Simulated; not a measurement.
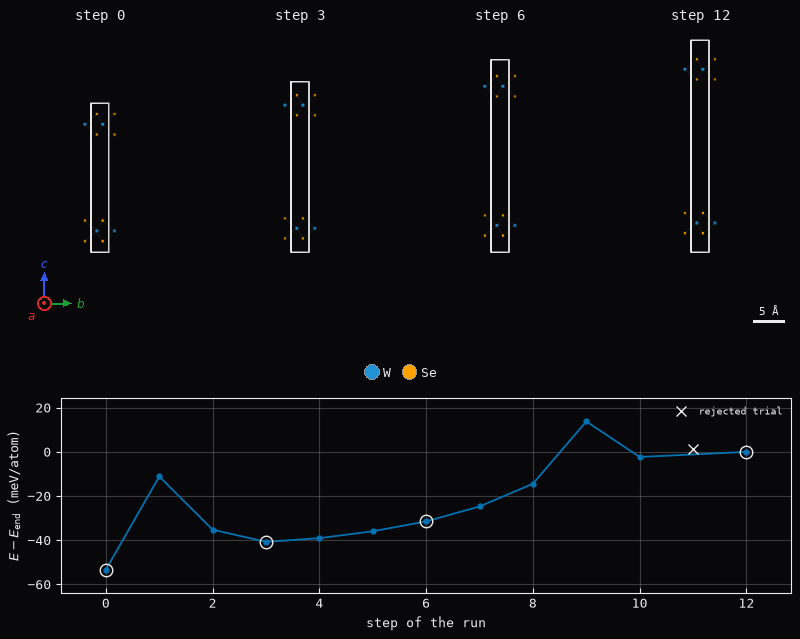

Frames of a relaxation of solid WSe₂ (set up in P-3m1), marked on the history of the run. Style: ball-and-stick. Shown: the cell of the calculation, along the a axis.

Case: relaxed at -2 GPa.

Level of theory: DFT r2SCAN, scalar-relativistic, plane waves, PAW. Set-up: plane-wave cutoff 500 eV; k-point mesh 12 × 12 × 2; occupations gaussian; smearing width 0.02 eV; target pressure -2 GPa; no spin polarisation; cell and atoms relaxed; force threshold 0.008 eV/Å; at most 50 steps.

Q: What happens along the run?

A: The run was cut off at its time limit before the program reported convergence, but its last step already meets the force threshold: the largest component is 0.0021 eV/Å against 0.008 eV/Å. The pressure is within 0.01 GPa of its target. The largest moves relative to the cell, 0.92 Å, are those of Se atoms. Largest moves by element: Se 0.92 Å, W 0.18 Å. The drawn cell changes as follows: a = b 3.336 → 3.389 Å (+1.6 %), c 24.237 → 34.447 Å (+42.1 %); the volume changes by +46.7 %. Bond angles that change, for instance: Se–W–Se 81.9° → 79.8°. The space group stays P-3m1 (No. 164). The energy rises by 53.3 meV per atom in 11 accepted moves (12 points after the start). With the target pressure of -2 GPa, the enthalpy E + pV changes by −174 meV per atom. Largest force component: 0.32 eV/Å at the start, 0.0021 eV/Å at the end. The pressure goes from −1.38 to −1.99 GPa. The line search rejected the trial step at point 11 of the run, counted from 0. Cost: 12 min on 1 thread of Arm Neoverse V2 (shared host), peak memory 1.2 GiB. From step 0 to 3: Se atoms move most (0.37 Å), volume +17.3 %, energy +12.6 meV per atom. From step 3 to 6: Se atoms move most (0.22 Å), volume +13.4 %, energy +9.3 meV per atom. From step 6 to 12: Se atoms move most (0.21 Å), volume +10.3 %, energy +31.5 meV per atom.

```csv
step,"E − E(0), meV/atom","largest force component, eV/Å","pressure, GPa","volume, Å³/atom",note
0,0.00,0.3230,-1.38,38.933,
1,42.16,0.8518,-0.55,42.992,
2,18.08,0.2899,-1.14,44.137,
3,12.56,0.0540,-1.28,45.676,
4,14.25,0.0711,-1.19,47.626,
5,17.36,0.1535,-1.04,49.673,
6,21.82,0.1503,-1.71,51.790,
7,28.58,0.1142,-1.77,53.890,
8,38.87,0.1428,-1.45,55.703,
9,67.06,0.1161,-2.48,58.100,
10,50.98,0.0161,-1.93,56.918,
11,54.80,0.0414,-1.99,57.220,rejected
12,53.29,0.0021,-1.99,57.108,
```

Limits of the set-up: without a dispersion correction the spacing of layers or molecules that only dispersion holds together is unreliable.
